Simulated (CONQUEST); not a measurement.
# A series of single points on GaBi

System: GaBi (F-43m, 4 atoms in the cell).
Method: Kohn-Sham DFT of a periodic cell, PBE, PseudoDojo NC PBE, no spin polarisation (CONQUEST 1.3).

The 7 runs differ only in the geometry, by an even scaling of the cell at fixed fractional positions. The structure derives from a Materials Project entry.

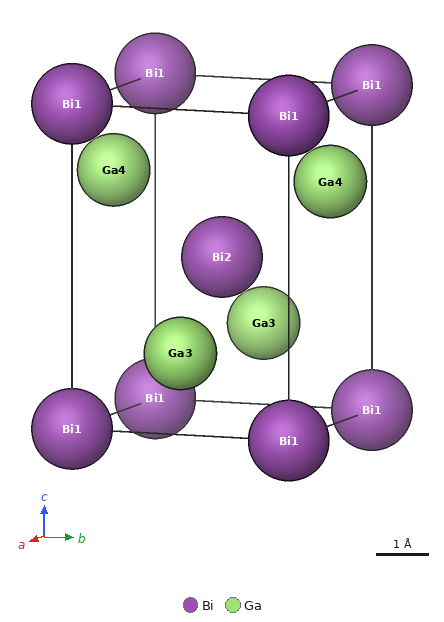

Figure 1. The structure of run 4 (spheres-only view of the cell of the calculation, seen slightly off an axis; atoms are numbered from 1 in the order of the input).

## Input of run 4
```
IO.Title GaBi
IO.Coordinates coords.dat
IO.FractionalAtomicCoords T
IO.Iprint 2
IO.Iprint_init 1
General.NumberOfSpecies 2
General.PseudopotentialType hamann
AtomMove.TypeOfRun static
AtomMove.FullStress T
Grid.PointsAlongX 48
Grid.PointsAlongY 48
Grid.PointsAlongZ 60
DM.SolutionMethod diagon
Diag.MPMesh T
Diag.GammaCentred T
Diag.MPMeshX 6
Diag.MPMeshY 6
Diag.MPMeshZ 4
Diag.kT 0.00183747
minE.SCTolerance 1e-6
SC.MaxIters 100
IO.AtomChargeOutput T
%block ChemicalSpeciesLabel
1 208.980 Bi
2 69.720 Ga
%endblock
```

Command:
```bash
Conquest
```

Lattice vectors (Å) and fractional positions of run 4:
```
   4.500967    0.000000    0.000000
   0.000000    4.500967    0.000000
   0.000000    0.000000    6.365329
Bi  0.000000  0.000000  0.000000
Bi  0.500000  0.500000  0.500000
Ga  0.000000  0.500000  0.250000
Ga  0.500000  0.000000  0.750000
```

Run 5 has the same physical settings and fractional positions; its lattice vectors (Å) are:
```
   4.530776    0.000000    0.000000
   0.000000    4.530776    0.000000
   0.000000    0.000000    6.407484
```

## Results, with one run withheld

| run | volume per atom (Å³) | free energy per atom, from the lowest run given (meV) | pressure (GPa) |
| --- | --- | --- | --- |
| 1 | 30.304 | 44.17 | 4.71 |
| 2 | 30.949 | 27.13 | 3.72 |
| 3 | 31.594 | 14.55 | 2.62 |
| 4 | 32.238 | 6.05 | 1.57 |
| 5 | 32.883 | ? | ? |
| 6 | 33.528 | 0.00 | −0.07 |
| 7 | 34.173 | 1.33 | −0.67 |

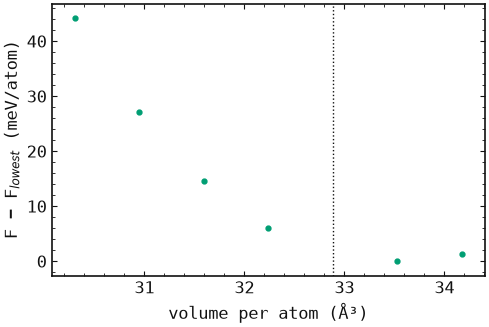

Figure 2. Free energy per atom of the runs given; the dotted line marks run 5.

Fit the runs given and predict run 5.

A cubic polynomial in V^(−2/3) (the Birch–Murnaghan form), fitted to the 6 runs given, misses them by at most 0.09 meV per atom. With x = V^(−2/3) − 0.09904 Å⁻², it reads F = 7.8037 + 5578.4 x + 9.9838e+05 x² + 4.2979e+06 x³ (meV per atom). At run 5 it gives 1.39 meV per atom, and the run itself gives 1.39. The slope of the fit gives a pressure −dF/dV of 0.76 GPa there, and the run prints 0.79 GPa. The fit has its minimum at 33.518 Å³ per atom, where V d²F/dV² gives 37.8 GPa: the bulk modulus at this level, since symmetry fixes the shape and the positions.

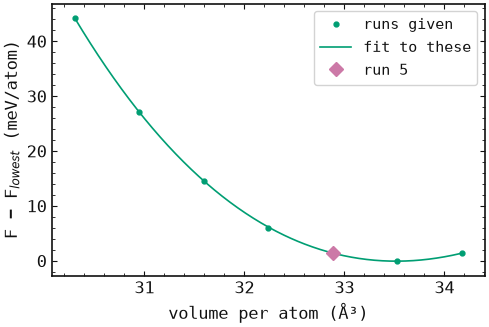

Figure 3. The fit and the withheld run.

## Some lines of the output (run 5)
```
[...]
          DFT Total Energy                 :      -317.001602112753005 Ha
          Free Energy (E-TS)               :      -317.006686796783356 Ha
          DFT Total Energy                 :      -317.005802234116743 Ha
          Free Energy (E-TS)               :      -317.006154697402224 Ha
          DFT Total Energy                 :      -317.006047966211099 Ha
          Free Energy (E-TS)               :      -317.006154555240641 Ha
          DFT Total Energy                 :      -317.006052922844333 Ha
          Free Energy (E-TS)               :      -317.006154510753277 Ha
          DFT Total Energy                 :      -317.006053617073235 Ha
          Free Energy (E-TS)               :      -317.006154605531549 Ha
          DFT Total Energy                 :      -317.006053812167465 Ha
      | Free Energy as E-TS      =      -317.006154605531549 Ha
      |* DFT total energy        =      -317.006053812167465 Ha
    force: Average pressure:      0.79319530 GPa
```

Notes: Spin–orbit coupling is left out, which matters for Bi. With a small basis of atomic orbitals these values can differ much from converged plane-wave results.

Run times: 7 timed runs behind this (PBE equation of state) needed 47 to 54 s of wall time each (median 50 s), on one thread of Intel Xeon Platinum 8488C (Sapphire Rapids). The hosts were shared with other jobs, which can slow a run.
